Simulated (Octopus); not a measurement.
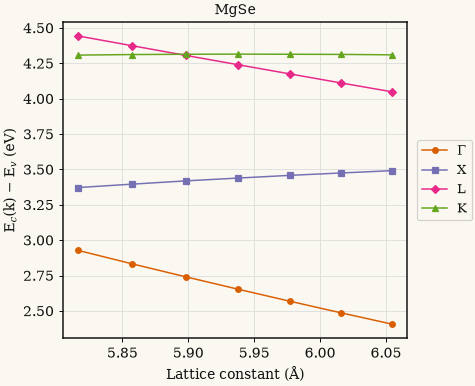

Lowest conduction level at each named k point, counted from the valence-band top at Γ.

System: zincblende MgSe, space group F-43m, 2 atoms in the primitive cell. The cell is scaled uniformly. Octopus; PBE, pseudodojo_pbe (PseudoDojo 0.5, PBE), no spin polarisation, no spin-orbit coupling, 8×8×8 k mesh, Fermi-Dirac smearing of 0.05 eV.

**How does each level move from a = 5.817 Å to a = 6.054 Å?**

Γ falls by 0.52 eV, X rises by 0.12 eV, L falls by 0.39 eV and K stays within 0.01 eV.

**Which of these conduction levels is lowest, and does that change?**

The lowest is the one at Γ, over the whole range, so among these points the gap stays direct.

**What are the deformation potentials dE/d ln V?**

Straight lines against ln V have slopes of −4.3 eV at Γ, +1.0 eV at X, −3.3 eV at L and 0.0 eV at K.

The values:
| cell | Γ (eV) | X (eV) | L (eV) | K (eV) |
| --- | --- | --- | --- | --- |
| a = 5.817 Å | 2.93 | 3.37 | 4.44 | 4.31 |
| a = 5.858 Å | 2.83 | 3.40 | 4.37 | 4.31 |
| a = 5.898 Å | 2.74 | 3.42 | 4.31 | 4.31 |
| a = 5.938 Å | 2.65 | 3.44 | 4.24 | 4.32 |
| a = 5.977 Å | 2.57 | 3.46 | 4.17 | 4.31 |
| a = 6.016 Å | 2.49 | 3.48 | 4.11 | 4.31 |
| a = 6.054 Å | 2.41 | 3.49 | 4.05 | 4.31 |

Spin-orbit coupling is left out, which matters for Se. LDA, GGA and most meta-GGA functionals understate gaps. The usual form of MgSe is rocksalt.

Wall-clock times with 2 atoms in the input: PBE equation of state (6 runs), 4.3 to 4.5 min each on one thread of Intel Xeon Platinum 8488C (Sapphire Rapids); PBE single point, 6.2 min on one thread of Arm Neoverse V1. Launch command: `OMP_NUM_THREADS=1 octopus > out.log`. This isn't a like-for-like benchmark. The hosts were shared, so the times are rough.
